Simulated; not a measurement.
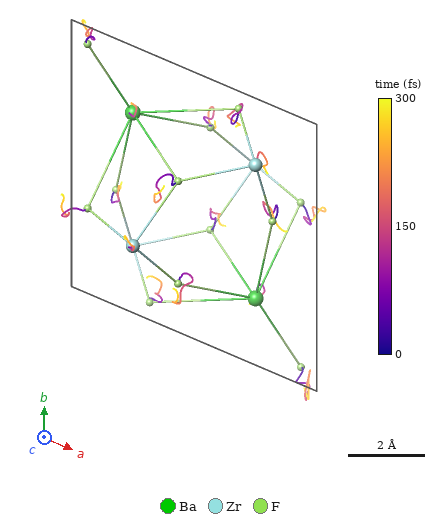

A Born-Oppenheimer molecular dynamics run of a 16-atom cell of BaZrF6 (set up in Cmme), 300 fs long. Lines trace each atom's path, coloured by time; spheres stand at the starting positions. Seen along the c axis in the simulation cell.

These are results of an electronic-structure code, DFT PBE, scalar-relativistic, plane waves, PAW, not measurements. Set-up: plane-wave cutoff 420 eV; k-point mesh 2 × 2 × 2; Fermi-Dirac smearing 0.05 eV; Nosé-Hoover thermostat (NVT); set temperature 900 K; time step 2 fs; thermostat time 10.0 fs.

Describe the motion.

Answer. In the second half of the run the atoms are, in the root-mean-square, this far from where they began (common drift taken out): F 0.76 Å, Ba 0.54 Å, Zr 0.39 Å. Against the typical shortest distance between atoms in the first frame, about 2.1 Å these are large excursions, but over 300 fs one can't yet tell strong vibration from the start of diffusion. The mean temperature in the second half is 921 K (standard deviation 324 K). The potential energy in the second half lies on average 146 meV per atom above the first frame. The thermostat's time constant is so short that it disturbs the motion.

The PBE dynamics run behind this (16 atoms in its input) took 15 min of wall time on one thread of Arm Neoverse V1, with a peak memory of 0.65 GiB. Launch command: `dft run input.yaml --threads 1 --pin off --max-ram 3072MiB --backend cpu --events-out ev --progress --plain --runs-dir out`. The host was shared with other jobs. The program was a development build.
